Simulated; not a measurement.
## Single-point calculation, with input and output: GaN (part 2 of 3)

Continued. System: GaN (slab, 12 atoms in the cell). Method: DFT PBEsol, scalar-relativistic, plane waves, PAW, no spin polarisation; cutoff 420 eV, 9×9×1 k-mesh, Gaussian smearing of 0.05 eV. The structure derives from an entry of the Crystallography Open Database. It belongs to a series of runs on one base structure; here: field: 0.6.

Geometry of the input (Å; fractional positions):
```
3.1826  0.0000  0.0000
-1.5913  2.7562  0.0000
0.0000  0.0000  28.6034
N  0.3333  0.6667  0.2622
Ga 0.6667  0.3333  0.2846
N  0.6667  0.3333  0.3529
Ga 0.3333  0.6667  0.3752
N  0.3333  0.6667  0.4435
Ga 0.6667  0.3333  0.4659
N  0.6667  0.3333  0.5341
Ga 0.3333  0.6667  0.5565
N  0.3333  0.6667  0.6248
Ga 0.6667  0.3333  0.6471
N  0.6667  0.3333  0.7154
Ga 0.3333  0.6667  0.7378
```

## The program's output, continued
```
SCF iter   1: F=—  HF=-24745.879420 eV  |F-HF|=—  |Δ(HF+E_count)|=         —  Δρ=1.14e-1  dr2=7.03e1  ethr=3.10e-3  p=0.577 e·Å  D=4.16e-1 V/Å  ΔV_dip=-11.90 eV  dr2_dipole=3.51e1  V_vac-E_F(+/−)=11.31/7.78 eV  ⟨swp⟩=6.2  Hψ=3250  notcnv=0  defer=11
efield: sawtooth ramp at fractional position 0.9800 (placed from the atoms, in the widest stretch of the axis that holds none; the zero of the levels goes with the place), width 0.0400; the density the first Hamiltonian is built on has a dipole p = 0.577 e·Å; the dipole correction subtracts the counter field D = 4.16e-1 V/Å, which shifts the + side's vacuum level by -11.90 eV against the − side's; the planar-averaged density in the ramp window peaks in size at 1.8e-3 e/Å³
preconditioner: auto → Resta (q_TF=auto, 2.371 Å⁻¹)  ε∞=3.4  [insulator: Δε(μ)=1.464 eV  Ē_g=15.600 eV  σ=0.050 eV  W_gap=1.00  n_scr=50 (ndim 8)  ℏωp=24.4 eV  f_vac=0.419  D(μ)=0.00/eV (n_scr^D=0)  ε∞_Penn≈3.4  vacuum switching on, ρ_ref=1.8e-2 e/Å³]
SCF iter   2: F=—  HF=-24936.885520 eV  |F-HF|=—  |Δ(HF+E_count)|=    1.91e2  Δρ=4.29e-1  dr2=1.90e4  ethr=3.10e-3  p=2.084 e·Å  D=1.50e0 V/Å  ΔV_dip=-43.00 eV  dr2_dipole=2.29e4  V_vac-E_F(+/−)=-7.25/20.38 eV  ⟨swp⟩=22.8  Hψ=9791  notcnv=0  defer=85  recentre
preconditioner: auto → LDOS  [metal: Δε(μ)=0.012 eV  Ē_g=15.687 eV  σ=0.050 eV  W_gap=0.14  n_scr=50 (ndim 8)  ℏωp=24.4 eV  f_vac=0.424  D(μ)=29.07/eV (n_scr^D=406)  β→1.0]
SCF iter   3: F=—  HF=-24743.882934 eV  |F-HF|=—  |Δ(HF+E_count)|=    1.93e2  Δρ=1.04e-1  dr2=6.32e1  ethr=3.10e-3  p=0.581 e·Å  D=4.19e-1 V/Å  ΔV_dip=-11.99 eV  dr2_dipole=3.43e1  V_vac-E_F(+/−)=11.07/7.63 eV  ⟨swp⟩=11.3  Hψ=4634  notcnv=0  defer=58
SCF iter   4: F=—  HF=-24742.090265 eV  |F-HF|=—  |Δ(HF+E_count)|=    1.79e0  Δρ=9.83e-2  dr2=5.81e1  ethr=3.10e-3  p=0.621 e·Å  D=4.48e-1 V/Å  ΔV_dip=-12.81 eV  dr2_dipole=3.25e1  V_vac-E_F(+/−)=10.57/7.96 eV  ⟨swp⟩=3.4  Hψ=1021  notcnv=0  defer=65
SCF iter   5: F=—  HF=-24738.322864 eV  |F-HF|=—  |Δ(HF+E_count)|=    3.77e0  Δρ=7.50e-2  dr2=1.39e2  ethr=3.10e-3  p=0.729 e·Å  D=5.26e-1 V/Å  ΔV_dip=-15.04 eV  dr2_dipole=1.33e2  V_vac-E_F(+/−)=7.86/7.52 eV  ⟨swp⟩=5.8  Hψ=1650  notcnv=0  defer=73  recentre
SCF iter   6: F=—  HF=-24738.373280 eV  |F-HF|=—  |Δ(HF+E_count)|=   5.04e-2  Δρ=7.39e-2  dr2=1.91e1  ethr=3.10e-3  p=0.678 e·Å  D=4.89e-1 V/Å  ΔV_dip=-13.99 eV  dr2_dipole=2.26e0  V_vac-E_F(+/−)=9.15/7.73 eV  ⟨swp⟩=4.8  Hψ=1198  notcnv=0  defer=63
SCF iter   7: F=—  HF=-24750.630824 eV  |F-HF|=—  |Δ(HF+E_count)|=    1.23e1  Δρ=1.09e-1  dr2=9.83e2  ethr=3.10e-3  p=0.963 e·Å  D=6.95e-1 V/Å  ΔV_dip=-19.87 eV  dr2_dipole=9.94e2  V_vac-E_F(+/−)=4.26/8.81 eV  ⟨swp⟩=6.4  Hψ=2026  notcnv=0  defer=66  recentre
SCF iter   8: F=—  HF=-24742.336700 eV  |F-HF|=—  |Δ(HF+E_count)|=    8.29e0  Δρ=8.90e-2  dr2=4.33e2  ethr=3.10e-3  p=0.874 e·Å  D=6.30e-1 V/Å  ΔV_dip=-18.02 eV  dr2_dipole=4.39e2  V_vac-E_F(+/−)=5.15/7.81 eV  ⟨swp⟩=5.2  Hψ=1231  notcnv=0  defer=55
SCF iter   9: F=—  HF=-24743.660128 eV  |F-HF|=—  |Δ(HF+E_count)|=    1.32e0  Δρ=9.91e-2  dr2=4.59e2  ethr=3.10e-3  p=1.009 e·Å  D=7.28e-1 V/Å  ΔV_dip=-20.81 eV  dr2_dipole=5.14e2  V_vac-E_F(+/−)=1.15/6.59 eV  ⟨swp⟩=4.3  Hψ=1723  notcnv=0  defer=75
SCF iter  10: F=—  HF=-24744.928736 eV  |F-HF|=—  |Δ(HF+E_count)|=    1.27e0  Δρ=9.74e-2  dr2=5.61e2  ethr=3.10e-3  p=0.987 e·Å  D=7.12e-1 V/Å  ΔV_dip=-20.36 eV  dr2_dipole=6.21e2  V_vac-E_F(+/−)=2.10/7.12 eV  ⟨swp⟩=3.4  Hψ=1329  notcnv=0  defer=70
SCF iter  11: F=—  HF=-24739.101517 eV  |F-HF|=—  |Δ(HF+E_count)|=    5.83e0  Δρ=7.67e-2  dr2=2.27e2  ethr=3.10e-3  p=0.849 e·Å  D=6.12e-1 V/Å  ΔV_dip=-17.51 eV  dr2_dipole=2.38e2  V_vac-E_F(+/−)=4.08/6.24 eV  ⟨swp⟩=4.6  Hψ=1597  notcnv=0  defer=59
SCF iter  12: F=—  HF=-24737.000532 eV  |F-HF|=—  |Δ(HF+E_count)|=    2.10e0  Δρ=6.22e-2  dr2=1.37e2  ethr=3.10e-3  p=0.774 e·Å  D=5.58e-1 V/Å  ΔV_dip=-15.97 eV  dr2_dipole=1.42e2  V_vac-E_F(+/−)=4.97/5.59 eV  ⟨swp⟩=3.3  Hψ=1026  notcnv=0  defer=73
SCF iter  13: F=—  HF=-24735.035111 eV  |F-HF|=—  |Δ(HF+E_count)|=    1.97e0  Δρ=4.33e-2  dr2=1.19e2  ethr=3.10e-3  p=0.685 e·Å  D=4.94e-1 V/Å  ΔV_dip=-14.13 eV  dr2_dipole=1.20e2  V_vac-E_F(+/−)=6.48/5.27 eV  ⟨swp⟩=3.9  Hψ=941  notcnv=0  defer=69
SCF iter  14: F=—  HF=-24737.671667 eV  |F-HF|=—  |Δ(HF+E_count)|=    2.64e0  Δρ=4.85e-2  dr2=3.71e1  ethr=3.10e-3  p=0.387 e·Å  D=2.79e-1 V/Å  ΔV_dip=-7.99 eV  dr2_dipole=3.74e1  V_vac-E_F(+/−)=10.33/2.98 eV  ⟨swp⟩=12.3  Hψ=2668  notcnv=0  defer=61
SCF iter  15: F=—  HF=-24735.386220 eV  |F-HF|=—  |Δ(HF+E_count)|=    2.29e0  Δρ=2.72e-2  dr2=3.02e1  ethr=3.10e-3  p=0.455 e·Å  D=3.28e-1 V/Å  ΔV_dip=-9.39 eV  dr2_dipole=3.31e1  V_vac-E_F(+/−)=9.43/3.49 eV  ⟨swp⟩=5.4  Hψ=1562  notcnv=0  defer=66
SCF iter  16: F=—  HF=-24734.084524 eV  |F-HF|=—  |Δ(HF+E_count)|=    1.30e0  Δρ=1.83e-2  dr2=2.27e1  ethr=3.10e-3  p=0.550 e·Å  D=3.97e-1 V/Å  ΔV_dip=-11.34 eV  dr2_dipole=2.47e1  V_vac-E_F(+/−)=8.26/4.26 eV  ⟨swp⟩=5.3  Hψ=1157  notcnv=0  defer=68
SCF iter  17: F=—  HF=-24735.161534 eV  |F-HF|=—  |Δ(HF+E_count)|=    1.08e0  Δρ=4.90e-2  dr2=1.17e2  ethr=3.10e-3  p=0.706 e·Å  D=5.09e-1 V/Å  ΔV_dip=-14.56 eV  dr2_dipole=1.23e2  V_vac-E_F(+/−)=5.87/5.10 eV  ⟨swp⟩=4.3  Hψ=1279  notcnv=0  defer=79  recentre
SCF iter  18: F=—  HF=-24733.942593 eV  |F-HF|=—  |Δ(HF+E_count)|=    1.22e0  Δρ=1.74e-2  dr2=1.44e1  ethr=3.10e-3  p=0.574 e·Å  D=4.14e-1 V/Å  ΔV_dip=-11.85 eV  dr2_dipole=1.59e1  V_vac-E_F(+/−)=7.79/4.31 eV  ⟨swp⟩=4.8  Hψ=1224  notcnv=0  defer=56
SCF iter  19: F=—  HF=-24733.697280 eV  |F-HF|=—  |Δ(HF+E_count)|=   2.45e-1  Δρ=1.04e-2  dr2=2.81e0  ethr=3.10e-3  p=0.614 e·Å  D=4.43e-1 V/Å  ΔV_dip=-12.66 eV  dr2_dipole=3.08e0  V_vac-E_F(+/−)=7.35/4.68 eV  ⟨swp⟩=3.1  Hψ=1104  notcnv=0  defer=56
SCF iter  20: F=—  HF=-24733.753244 eV  |F-HF|=—  |Δ(HF+E_count)|=   5.60e-2  Δρ=1.54e-2  dr2=1.22e1  ethr=2.60e-3  p=0.598 e·Å  D=4.31e-1 V/Å  ΔV_dip=-12.34 eV  dr2_dipole=1.33e1  V_vac-E_F(+/−)=7.55/4.56 eV  ⟨swp⟩=2.3  Hψ=768  notcnv=0  defer=52  recentre
SCF iter  21: F=—  HF=-24733.958576 eV  |F-HF|=—  |Δ(HF+E_count)|=   2.05e-1  Δρ=3.45e-2  dr2=6.17e1  ethr=2.60e-3  p=0.671 e·Å  D=4.84e-1 V/Å  ΔV_dip=-13.83 eV  dr2_dipole=6.56e1  V_vac-E_F(+/−)=6.36/4.87 eV  ⟨swp⟩=2.5  Hψ=932  notcnv=0  defer=68
SCF iter  22: F=—  HF=-24733.846945 eV  |F-HF|=—  |Δ(HF+E_count)|=   1.12e-1  Δρ=1.60e-2  dr2=1.37e1  ethr=2.60e-3  p=0.598 e·Å  D=4.31e-1 V/Å  ΔV_dip=-12.33 eV  dr2_dipole=1.47e1  V_vac-E_F(+/−)=7.34/4.36 eV  ⟨swp⟩=4.0  Hψ=933  notcnv=0  defer=60
SCF iter  23: F=—  HF=-24733.733245 eV  |F-HF|=—  |Δ(HF+E_count)|=   1.14e-1  Δρ=1.48e-2  dr2=1.12e1  ethr=2.60e-3  p=0.619 e·Å  D=4.46e-1 V/Å  ΔV_dip=-12.77 eV  dr2_dipole=1.20e1  V_vac-E_F(+/−)=7.18/4.63 eV  ⟨swp⟩=1.8  Hψ=909  notcnv=0  defer=50
SCF iter  24: F=—  HF=-24733.642591 eV  |F-HF|=—  |Δ(HF+E_count)|=   9.07e-2  Δρ=4.94e-3  dr2=8.75e-1  ethr=2.60e-3  p=0.647 e·Å  D=4.67e-1 V/Å  ΔV_dip=-13.36 eV  dr2_dipole=9.31e-1  V_vac-E_F(+/−)=6.73/4.78 eV  ⟨swp⟩=3.1  Hψ=904  notcnv=0  defer=56
SCF iter  25: F=—  HF=-24733.646201 eV  |F-HF|=—  |Δ(HF+E_count)|=   3.61e-3  Δρ=5.90e-3  dr2=1.84e0  ethr=8.10e-4  p=0.636 e·Å  D=4.59e-1 V/Å  ΔV_dip=-13.12 eV  dr2_dipole=1.97e0  V_vac-E_F(+/−)=6.91/4.72 eV  ⟨swp⟩=4.1  Hψ=1271  notcnv=0  defer=53
SCF iter  26: F=—  HF=-24733.636022 eV  |F-HF|=—  |Δ(HF+E_count)|=   1.02e-2  Δρ=2.38e-3  dr2=2.81e-1  ethr=8.10e-4  p=0.639 e·Å  D=4.61e-1 V/Å  ΔV_dip=-13.19 eV  dr2_dipole=2.97e-1  V_vac-E_F(+/−)=6.86/4.73 eV  ⟨swp⟩=1.7  Hψ=764  notcnv=0  defer=51
SCF iter  27: F=—  HF=-24733.636783 eV  |F-HF|=—  |Δ(HF+E_count)|=   7.60e-4  Δρ=4.86e-3  dr2=1.09e0  ethr=2.61e-4  p=0.641 e·Å  D=4.62e-1 V/Å  ΔV_dip=-13.22 eV  dr2_dipole=1.16e0  V_vac-E_F(+/−)=6.83/4.74 eV  ⟨swp⟩=3.0  Hψ=872  notcnv=0  defer=55  recentre
SCF iter  28: F=—  HF=-24733.636185 eV  |F-HF|=—  |Δ(HF+E_count)|=   5.98e-4  Δρ=3.58e-3  dr2=7.46e-1  ethr=2.61e-4  p=0.636 e·Å  D=4.59e-1 V/Å  ΔV_dip=-13.12 eV  dr2_dipole=8.00e-1  V_vac-E_F(+/−)=6.92/4.72 eV  ⟨swp⟩=1.6  Hψ=748  notcnv=0  defer=52
SCF iter  29: F=—  HF=-24733.633957 eV  |F-HF|=—  |Δ(HF+E_count)|=   2.23e-3  Δρ=1.07e-3  dr2=7.41e-2  ethr=2.61e-4  p=0.637 e·Å  D=4.60e-1 V/Å  ΔV_dip=-13.14 eV  dr2_dipole=7.94e-2  V_vac-E_F(+/−)=6.90/4.73 eV  ⟨swp⟩=1.3  Hψ=757  notcnv=0  defer=51
SCF iter  30: F=—  HF=-24733.634831 eV  |F-HF|=—  |Δ(HF+E_count)|=   8.74e-4  Δρ=3.16e-3  dr2=4.84e-1  ethr=6.86e-5  p=0.639 e·Å  D=4.61e-1 V/Å  ΔV_dip=-13.18 eV  dr2_dipole=5.18e-1  V_vac-E_F(+/−)=6.88/4.75 eV  ⟨swp⟩=1.5  Hψ=846  notcnv=0  defer=51  recentre
SCF iter  31: F=—  HF=-24733.633785 eV  |F-HF|=—  |Δ(HF+E_count)|=   1.05e-3  Δρ=1.31e-3  dr2=9.78e-2  ethr=6.86e-5  p=0.637 e·Å  D=4.59e-1 V/Å  ΔV_dip=-13.14 eV  dr2_dipole=1.04e-1  V_vac-E_F(+/−)=6.92/4.75 eV  ⟨swp⟩=1.1  Hψ=755  notcnv=0  defer=51
SCF iter  32: F=—  HF=-24733.633523 eV  |F-HF|=—  |Δ(HF+E_count)|=   2.62e-4  Δρ=5.73e-5  dr2=1.32e-4  ethr=6.86e-5  p=0.638 e·Å  D=4.60e-1 V/Å  ΔV_dip=-13.16 eV  dr2_dipole=1.05e-4  V_vac-E_F(+/−)=6.92/4.76 eV  ⟨swp⟩=1.2  Hψ=812  notcnv=0  defer=52
SCF iter  33: F=—  HF=-24733.633470 eV  |F-HF|=—  |Δ(HF+E_count)|=   5.33e-5  Δρ=4.80e-5  dr2=1.04e-4  ethr=1.22e-7  p=0.638 e·Å  D=4.60e-1 V/Å  ΔV_dip=-13.15 eV  dr2_dipole=8.47e-5  V_vac-E_F(+/−)=6.92/4.76 eV  ⟨swp⟩=2.2  Hψ=1115  notcnv=0  defer=52
SCF iter  34: F=—  HF=-24733.633470 eV  |F-HF|=—  |Δ(HF+E_count)|=   1.71e-7  Δρ=2.92e-5  dr2=7.85e-6  ethr=9.60e-8  p=0.637 e·Å  D=4.60e-1 V/Å  ΔV_dip=-13.15 eV  dr2_dipole=6.89e-7  V_vac-E_F(+/−)=6.92/4.76 eV  ⟨swp⟩=1.1  Hψ=741  notcnv=0  defer=52
SCF iter  35: F=—  HF=-24733.633478 eV  |F-HF|=—  |Δ(HF+E_count)|=   8.20e-6  Δρ=3.89e-5  dr2=2.96e-5  ethr=7.27e-9  p=0.637 e·Å  D=4.60e-1 V/Å  ΔV_dip=-13.15 eV  dr2_dipole=2.92e-5  V_vac-E_F(+/−)=6.92/4.75 eV  ⟨swp⟩=2.0  Hψ=890  notcnv=0  defer=52
SCF iter  36: F=—  HF=-24733.633479 eV  |F-HF|=—  |Δ(HF+E_count)|=   1.01e-6  Δρ=2.41e-5  dr2=1.03e-5  ethr=7.27e-9  p=0.637 e·Å  D=4.60e-1 V/Å  ΔV_dip=-13.15 eV  dr2_dipole=9.38e-6  V_vac-E_F(+/−)=6.92/4.75 eV  ⟨swp⟩=1.0  Hψ=740  notcnv=0  defer=52
SCF iter  37: F=—  HF=-24733.633479 eV  |F-HF|=—  |Δ(HF+E_count)|=   3.65e-7  Δρ=9.83e-6  dr2=8.69e-7  ethr=7.27e-9  p=0.637 e·Å  D=4.60e-1 V/Å  ΔV_dip=-13.15 eV  dr2_dipole=1.88e-7  V_vac-E_F(+/−)=6.92/4.75 eV  ⟨swp⟩=1.0  Hψ=740  notcnv=0  defer=52
SCF iter  38: F=—  HF=-24733.633479 eV  |F-HF|=—  |Δ(HF+E_count)|=   3.57e-7  Δρ=3.05e-6  dr2=1.51e-7  ethr=8.05e-10  p=0.637 e·Å  D=4.60e-1 V/Å  ΔV_dip=-13.15 eV  dr2_dipole=6.99e-8  V_vac-E_F(+/−)=6.92/4.75 eV  ⟨swp⟩=2.0  Hψ=825  notcnv=0  defer=52
SCF iter  39: F=-24733.633479 eV  HF=-24733.633480 eV  |F-HF|=1.07e-7  |Δ(HF+E_count)|=   8.43e-8  Δρ=1.71e-6  dr2=8.50e-8  ethr=9.26e-11  p=0.637 e·Å  D=4.60e-1 V/Å  ΔV_dip=-13.15 eV  dr2_dipole=5.15e-8  V_vac-E_F(+/−)=6.92/4.75 eV  ⟨swp⟩=25.2  Hψ=5297  notcnv=0
SCF 1 converged in 39 iterations: F = -24733.633479 eV  dr2 = 8.50e-8
  greatest PAW one-centre occupation: 0.995 electrons in one spin orbital (limit 2), on the Ga atom at site 7 (counted from 0), in its partial waves of l = 2
```

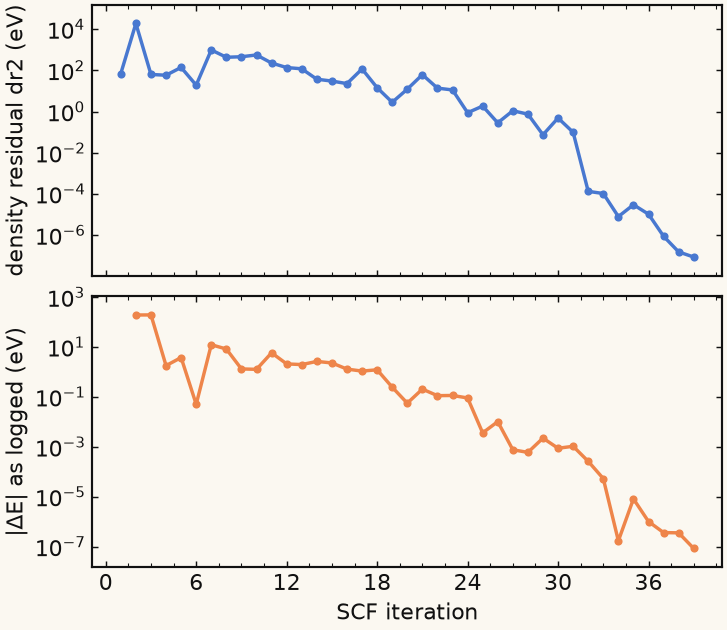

**Figure 1.** Convergence of the self-consistent field: density residual dr2 and size of the energy change against the SCF iteration. The residual falls unevenly and jumps up by a factor of two or more 10 times on the way down.

```
SCF converged after 39 iterations
Free energy (F): -24733.633479 eV
Harris-Foulkes:  -24733.633480 eV  (|F-HF|=1.07e-7)
Internal energy: -24733.612305 eV  (E = F + TS)
E sigma→0 (E₀):  -24733.622892 eV
Entropy (-TS):   -0.021174 eV (-1.765 meV/atom)
Fermi energy:    3.185193 eV
Dipole field:    D = 0.459389 V/Å  (p = 0.636979 e·Å, saw-weighted, corrected)
Work function:   not extracted (applied field tilts the vacuum); planar V_es + V_field profile in the machine report
Levels:          The Fermi level and band energies are counted from a zero that moves with the ramp; work functions are not
```

Run time: the PBEsol single point behind this (12 atoms in its input) took 88 s of wall time on one thread of Arm Neoverse V1, with a peak memory of 0.48 GiB. The command was `dft run input.yaml --threads 1 --pin off --max-ram 2560MiB --backend cpu --events-out ev --progress --plain --runs-dir out`. The host was shared, so the time is rough. The program was a development build.
